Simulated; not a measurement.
# Run report: YHg, band-structure calculation

The run: band-structure calculation of YHg (Pm-3m, 2 atoms in the cell). Method and program: DFT, LDA, all-electron LAPW, scalar-relativistic, no spin polarisation.

The structure derives from an entry of the Crystallography Open Database. It belongs to a series of runs on one base structure; here: volume scaled by 0.99. Figures and captions count atoms from 1; the log counts them from 0 in places.

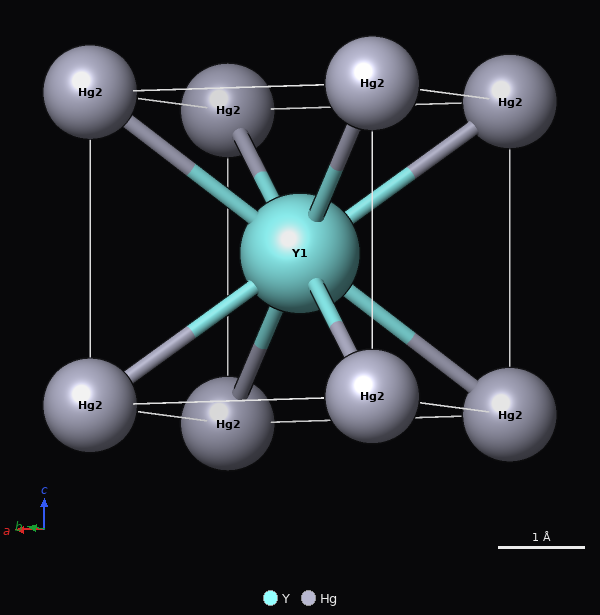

Fig. 1: The input geometry (ball-and-stick view of the cell of the calculation, seen at an oblique angle; atoms are numbered from 1 in the order of the input).

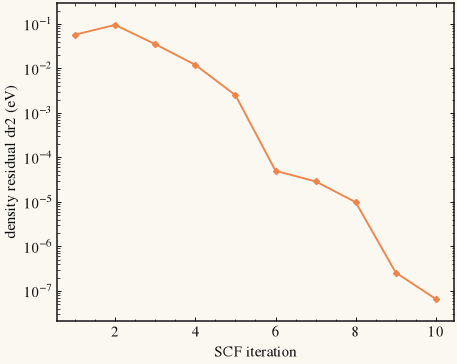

Fig. 2: Convergence of the self-consistent field: density residual dr2 against the SCF iteration. The residual falls almost steadily, with no more than small rises.

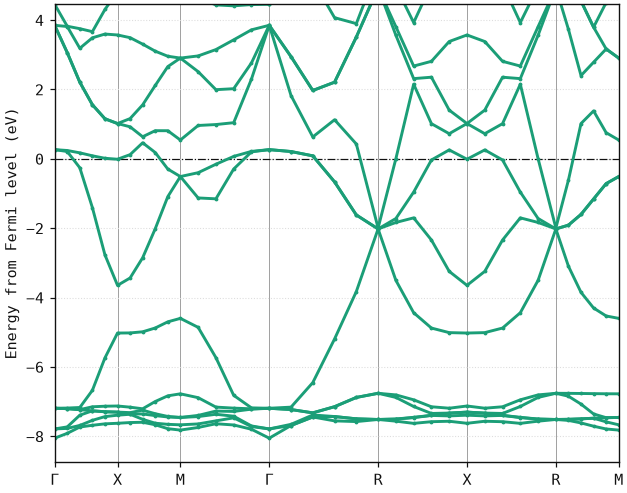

Fig. 3: Band structure along Γ–X–M–Γ–R–X–R–M, with energies from the Fermi level. Bands cross the Fermi level: a metal at this level of theory.

These pictures come from the run below.

### The input
```yaml
crystal:
  lattice:
    - [3.6696855268, 0.0, 0.0]
    - [0.0, 3.6696855268, 0.0]
    - [0.0, 0.0, 3.6696855268]
  atoms:
    - { symbol: "Y", position: [0.5, 0.5, 0.5] }
    - { symbol: Hg, position: [0.0, 0.0, 0.0] }
kpoints:
  mp_grid: { grid: [11, 11, 11] }
  band_path:
    path:
      - [0.0, 0.0, 0.0]
      - [0.0, 0.5, 0.0]
      - [0.5, 0.5, 0.0]
      - [0.0, 0.0, 0.0]
      - [0.5, 0.5, 0.5]
      - [0.0, 0.5, 0.0]
      - [0.5, 0.5, 0.5]
      - [0.5, 0.5, 0.0]
    npoints: 5
scf:
  occupations: { method: fermi_dirac, width: 0.08 }
hamiltonian:
  xc: lda
  pseudopotentials: { kind: all_electron, lapw: { basis_error: 0.00025 } }
output:
  forces: true
  stress: true
  eigenvalues: true
```

Run as:
```bash
dft run input.yaml --threads 1 --pin off --max-ram 3072MiB --backend cpu --events-out ev --progress --plain --runs-dir out
```

### The program's output
```
LAPW: plane waves up to 7.393 Å⁻¹, error target 2.5e-4 eV per atom; small_component_spin mean_spin; Y in spheres of 1.524 Å, 27 of its electrons in bands, Dirac shells []; Hg in spheres of 1.654 Å, 34 of its electrons in bands, Dirac shells [] (how accurate: hamiltonian.pseudopotentials.lapw.basis_error, Limitations)
Engine: dft, x86_64-unknown-linux-gnu
Pseudopotentials: kind: all_electron
Pseudopotential: Y, LAPW, valence charge 27, lapw/all_electron/scalar/gaussian/Y, Koelling and Harmon's equation, gaussian nucleus
Pseudopotential: Hg, LAPW, valence charge 34, lapw/all_electron/scalar/gaussian/Hg, Koelling and Harmon's equation, gaussian nucleus
Functional definition: SPW92
  exchange = slater_x
  correlation = pw_c
Crystal: 2 atoms, lattice volume = 49.418 Å³
Basis set: ecut = 208.21921579455233 eV, 341 PW (Γ), exchange–correlation at level 2
Bands: 37, of which v1, the nominal top of the filled ones, is band 31 counted from 1 (30 counted from 0)
Symmetry: 48 space group operations
Space group: Pm-3m (ITA 221), of the structure as read, at distance tolerance 3.7e-5 Å
k-points: 56 of 1331
Non-local potential: Y, projectors of the file, none
Non-local potential: Hg, projectors of the file, none
Initial density: superposition of atomic densities (chi_scale 0.1, normalization cell, long waves kept (reshape's long-wave potential 0.00 eV rms))
Initial wavefunctions: plane waves of lowest kinetic energy (no species holds an atomic orbital)
Functional: x = slater, c = lda
iter 1 solved again at ethr=9.38e-5 eV; its pass at ethr=1.00e-1 eV (dr2=5.72e-2 eV) is discarded
SCF iter   1: F=—  HF=-625557.050048 eV  |F-HF|=—  |Δ(HF+E_count)|=         —  Δρ=1.22e-2  dr2=5.74e-2  ethr=9.38e-5  ⟨swp⟩=3.0  Hψ=12876  notcnv=0
preconditioner: auto → Kerker (q_TF=auto, 2.826 Å⁻¹)  [metal: Δε(μ)=0.008 eV  Ē_g=14.023 eV  σ=0.080 eV  W_gap=0.02  n_scr=18 (ndim 8)  ℏωp=24.2 eV  f_vac=0.000  D(μ)=2.37/eV (n_scr^D=18)]
SCF iter   2: F=—  HF=-625556.752971 eV  |F-HF|=—  |Δ(HF+E_count)|=   2.97e-1  Δρ=9.19e-3  dr2=9.49e-2  ethr=9.38e-5  ⟨swp⟩=3.0  Hψ=6964  notcnv=0
SCF iter   3: F=—  HF=-625556.661965 eV  |F-HF|=—  |Δ(HF+E_count)|=   9.10e-2  Δρ=6.20e-3  dr2=3.50e-2  ethr=9.38e-5  ⟨swp⟩=2.0  Hψ=6189  notcnv=0
SCF iter   4: F=—  HF=-625556.655618 eV  |F-HF|=—  |Δ(HF+E_count)|=         —  Δρ=3.27e-3  dr2=1.20e-2  ethr=5.74e-5  ⟨swp⟩=2.0  Hψ=5988  notcnv=0
the basis was enlarged: its passes take 453.8 KiB over the memory plan, 1 of 1 planned eigensolver slots
SCF iter   5: F=—  HF=-625556.653840 eV  |F-HF|=—  |Δ(HF+E_count)|=   1.78e-3  Δρ=1.42e-3  dr2=2.50e-3  ethr=1.97e-5  ⟨swp⟩=2.0  Hψ=6141  notcnv=0
iter 6 solved again at ethr=8.22e-8 eV; its pass at ethr=4.09e-6 eV (dr2=5.02e-5 eV) is discarded
SCF iter   6: F=—  HF=-625556.653326 eV  |F-HF|=—  |Δ(HF+E_count)|=   5.14e-4  Δρ=3.38e-4  dr2=5.01e-5  ethr=8.22e-8  ⟨swp⟩=2.0  Hψ=10449  notcnv=0
SCF iter   7: F=—  HF=-625556.653324 eV  |F-HF|=—  |Δ(HF+E_count)|=   2.35e-6  Δρ=1.77e-4  dr2=2.89e-5  ethr=8.22e-8  ⟨swp⟩=2.0  Hψ=6185  notcnv=0
SCF iter   8: F=—  HF=-625556.653316 eV  |F-HF|=—  |Δ(HF+E_count)|=   7.79e-6  Δρ=1.06e-4  dr2=9.88e-6  ethr=4.74e-8  ⟨swp⟩=2.0  Hψ=6185  notcnv=0
SCF iter   9: F=—  HF=-625556.653315 eV  |F-HF|=—  |Δ(HF+E_count)|=   1.50e-6  Δρ=2.01e-5  dr2=2.58e-7  ethr=1.62e-8  ⟨swp⟩=2.0  Hψ=6185  notcnv=0
SCF iter  10: F=-625556.653315 eV  HF=-625556.653315 eV  |F-HF|=2.79e-8  |Δ(HF+E_count)|=   1.21e-8  Δρ=8.97e-6  dr2=6.60e-8  ethr=4.24e-10  ⟨swp⟩=2.0  Hψ=6185  notcnv=0
SCF 1 converged in 10 iterations: F = -625556.653315 eV  dr2 = 6.60e-8
NSCF: frozen V_eff on 36 k-points
SCF converged after 10 iterations
Free energy (F): -625556.653315 eV
Harris-Foulkes:  -625556.653315 eV  (|F-HF|=2.79e-8)
Internal energy: -625556.607528 eV  (E = F + TS)
E sigma→0 (E₀):  -625556.630421 eV
Entropy (-TS):   -0.045787 eV (-22.893 meV/atom)
Fermi energy:    16.209747 eV
--- Per-component energies (eV) ---
  E_band       = -4397.465912
  E_kinetic    = 705091.024050
  E_xc         = -12723.379448
  E_electrostatic = -1317924.252130  (all electrons and nuclei)
  E_smearing   = -0.045787  (= −TS)
  E_closure    = 0.000000  (closes the sum)
  E_atoms      = -625549.253911  (free atoms, spherical and without spin; not in F)
  Σ components = -625556.653315   (vs F -625556.653315, Δ=0.00e0)
  Basis errors (estimates in eV, not in F): energy 5.8e-5 per atom: plane waves 4.6e-5 (2.4e-5 summed), levels above the bands 3.6e-44, relativity 3.6e-9, radial functions 1.1e-5, core shells 1.9e-7; eigenvalues (radial functions only) 6.3e-7; not estimated: angular momenta, meshes, grids; target (lapw.basis_error) 2.5e-4; muffin-tin radii Y 1.524 Å, Hg 1.654 Å
--- Forces (eV/Å), atoms counted from 1 ---
  atom   1  Y     -0.00000000    -0.00000000     0.00000000
  atom   2  Hg    -0.00000000     0.00000000    -0.00000000
  max |Σ_I F_I| component: 1.14e-29 eV/Å
--- Stress (GPa, compression-positive) ---
       -2.806535       0.000000       0.000000
        0.000000      -2.806535      -0.000000
        0.000000      -0.000000      -2.806535
  P = ⅓ Tr σ = -2.8065 GPa (-28.065 kbar)
--- Band table (eV; the first three rows and the last of 56) ---
  k-point 0: bands = ["-264.7797", "-264.7797", "-264.7797", "-130.0312", "-130.0312", "-130.0276", "-130.0276", "-130.0276", "-99.3905", "-77.4757", "-77.4644", "-77.4644", "-77.4644", "-77.4555", "-77.4555", "-77.4555", "-47.6658", "-47.6658", "-47.6658", "-26.7704", "-6.6943", "-6.6943", "-6.6943", "8.1545", "8.4208", "8.4208", "9.0164", "9.0164", "9.0164", "16.4744", "16.4744", "20.0592", "20.0592", "20.0592", "20.6647", "20.6647", "20.6647"]
  k-point 1: bands = ["-264.7797", "-264.7797", "-264.7797", "-130.0312", "-130.0312", "-130.0276", "-130.0276", "-130.0276", "-99.3905", "-77.4757", "-77.4644", "-77.4644", "-77.4644", "-77.4555", "-77.4555", "-77.4555", "-47.6660", "-47.6658", "-47.6658", "-26.7690", "-6.7170", "-6.6929", "-6.6929", "8.2706", "8.4333", "8.4683", "9.0073", "9.0073", "9.0215", "16.4337", "16.4535", "19.3573", "19.3573", "20.0368", "20.1096", "21.4795", "21.4795"]
  k-point 2: bands = ["-264.7797", "-264.7797", "-264.7797", "-130.0312", "-130.0312", "-130.0276", "-130.0276", "-130.0276", "-99.3905", "-77.4757", "-77.4644", "-77.4644", "-77.4644", "-77.4555", "-77.4555", "-77.4555", "-47.6666", "-47.6657", "-47.6657", "-26.7652", "-6.7772", "-6.6890", "-6.6890", "8.4672", "8.4908", "8.7206", "8.9831", "8.9831", "9.0354", "16.0921", "16.3965", "18.5610", "18.5610", "19.4442", "19.9770", "22.6218", "22.6218"]
  k-point 55: bands = ["-264.7797", "-264.7797", "-264.7797", "-130.0312", "-130.0312", "-130.0276", "-130.0276", "-130.0276", "-99.3905", "-77.4757", "-77.4644", "-77.4644", "-77.4644", "-77.4555", "-77.4555", "-77.4555", "-47.6681", "-47.6681", "-47.6681", "-26.7210", "-6.8942", "-6.8942", "-6.8941", "8.6764", "8.6971", "8.6971", "9.4218", "9.4218", "13.2923", "14.2746", "14.2746", "15.2589", "20.5997", "20.5997", "21.2021", "22.2335", "22.2335"]
```

### Results in brief

| quantity | value |
| --- | --- |
| outcome | converged |
| space group (tolerance 0.01 Å) | Pm-3m (221) |
| electrons in bands (core shells apart) | 61 |
| free energy | −625556.6533 eV |
| Fermi energy | 16.210 eV |
| pressure | −2.81 GPa |
| electronic character | metal |
| largest force (length of the vector) | under 0.001 eV/Å |
| hardware | 1 thread of Intel Xeon (Sapphire Rapids), 64 GiB of memory available, shared host |
| wall time | 21 s |
| peak memory | 0.45 GiB |

### Remarks

Spin–orbit coupling is left out, which matters for Hg.
